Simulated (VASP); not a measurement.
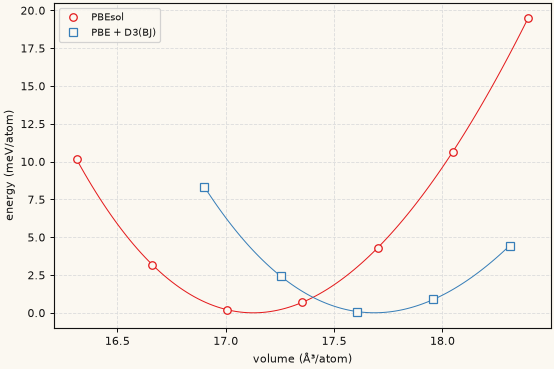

Plotted: energy against volume, with one curve for each functional, for PbF₂ (space group Fm-3m).

Method: plane-wave DFT, no spin polarisation; energies at scaled volumes of the given cell, shape and fractions fixed, counted from the fit's minimum, third-order Birch-Murnaghan fit (VASP 6.6.1). All runs: no spin polarisation.

| setting | value |
| --- | --- |
| k mesh | 8×8×8 |
| potentials | VASP PAW PBE potentials, recommended |
| wave cutoff | 520 eV |

Settings that differ: PBEsol: occupations Fermi–Dirac, smearing width 0.05 eV; PBE + D3(BJ): occupations Gaussian, smearing width 0.02 eV.

Give the values behind the plot as a table.

PBEsol:
```
volume (Å³/atom)  energy (meV/atom)
           16.31              10.14
           16.66               3.18
           17.01               0.21
           17.35               0.72
           17.70               4.30
           18.05              10.62
           18.39              19.49
```

PBE + D3(BJ):
```
volume (Å³/atom)  energy (meV/atom)
           16.90               8.32
           17.25               2.43
           17.61               0.07
           17.96               0.89
           18.31               4.44
```

Keep in mind: spin-orbit coupling left out, heavy elements.

Time and hardware: 13 timed runs behind this (inputs of 3 atoms) needed 16 s to 2.7 min of wall time each (median 22 s), on one MPI rank of Intel Xeon Platinum 8259CL (Skylake/Cascade Lake) or Intel Xeon Platinum 8488C (Sapphire Rapids). The hosts were shared with other jobs.
